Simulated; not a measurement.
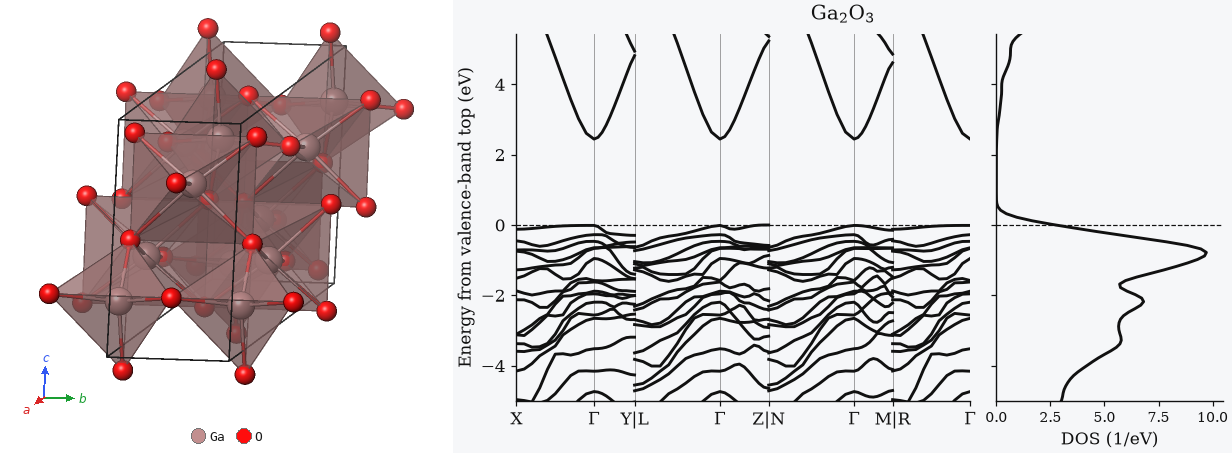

Band structure and density of states, beside the structure. Energies are counted from the top of the valence band. The DOS curve is built from the levels of the k mesh with Gaussians 0.55 eV wide, which also blur the band edges; ripples of that width can come from the mesh.

System: Ga2O3, space group C2/m (No. 12), 10 atoms in the primitive cell.

```
Ga O
1.0
     6.10700   -1.51855    0.00000
     6.10700    1.51855    0.00000
    -1.38599    0.00000    5.63001
Ga O
4 6
Direct
  0.34134 0.34134 0.68598
  0.65866 0.65866 0.31402
  0.90950 0.90950 0.20540
  0.09050 0.09050 0.79460
  0.50410 0.50410 0.74340
  0.49590 0.49590 0.25660
  0.82670 0.82670 0.43680
  0.17330 0.17330 0.56320
  0.83550 0.83550 0.89020
  0.16450 0.16450 0.10980
```

PBE, built-in PAW, no spin polarisation, no spin-orbit coupling, 9×9×5 k mesh, 420 eV cutoff.

**Metal, semiconductor or insulator, and what is the gap?**

A semiconductor. The gap along this path is 2.44 eV, from the valence-band top at Z to the conduction-band bottom at Γ; the smallest direct gap, at Γ, is only slightly larger at 2.46 eV. At Γ the top valence band lies only 0.01 eV lower.

**How many bands meet at the valence-band top?**

The top valence level at Z is a single band, not degenerate (spin aside).

LDA, GGA and most meta-GGA functionals understate gaps. The cell is at 10 GPa in this functional. In reduced coordinates of the cell that was run, X is (0, 0.5, 0), Y is (0, 0, −0.5), L is (0, 0.5, −0.5), Z is (−0.5, −0.5, 0.5), N is (−0.5, 0, 0.5), M is (−0.5, −0.5, 0) and R is (−0.5, 0, 0).

Timing: the PBE band structure behind this (10 atoms in its input) took 31 s (wall time) on 2 threads of Arm Neoverse V2, with a peak memory of 0.81 GiB. Command: `dft run input.yaml --threads 2 --pin off --max-ram 5120MiB --backend cpu --events-out ev --progress --plain --runs-dir out`. The host was shared, and the program was a development build.
